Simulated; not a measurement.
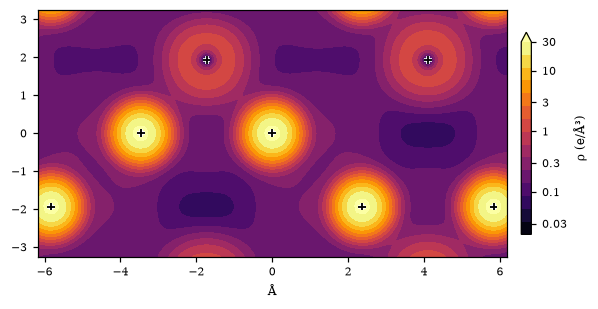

The valence charge density (pseudo) on a plane through atoms (crosses mark nuclei in the plane).

Theory: DFT PBEsol, scalar-relativistic, plane waves, PAW.

Candidates:
A. TiSb$_{2}$, a = 6.64 Å, b = 6.64 Å, c = 5.71 Å, α = 90.00°, β = 90.00°, γ = 90.00°. Space group I4/mcm; computed without spin polarisation.
B. Hf$_{2}$S, a = 3.35 Å, b = 3.35 Å, c = 11.66 Å, α = 90.00°, β = 90.00°, γ = 120.00°. Space group P6₃/mmc; a structure from a database of computed crystals, not necessarily the ambient phase.
C. Ni$_{2}$Ge, a = 3.97 Å, b = 3.97 Å, c = 5.01 Å, α = 90.00°, β = 90.00°, γ = 120.00°. Space group P6₃/mmc; a structure from a database of computed crystals, not necessarily the ambient phase; computed without spin polarisation.

Question: Which system is this?

Answer: Candidate B: Hf$_{2}$S on the (110) plane of the conventional cell, which holds Hf and S. Hf–S (2.60 Å): the density is about 0.38 e/Å³ at the midpoint. Hf–Hf (3.05 Å): the density is about 0.21 e/Å³ at the midpoint.

Wall-clock times with 6 atoms in the input: PBEsol single point (2 runs), 15 to 43 s each on 1 to 2 threads; PBEsol cell relaxation, 95 s on 2 threads. They ran on Arm Neoverse V1 or Intel Xeon at 2.5 GHz (Skylake/Cascade Lake). The times give a sense of scale, and aren't a controlled comparison. The hosts were shared, and the program was a development build.
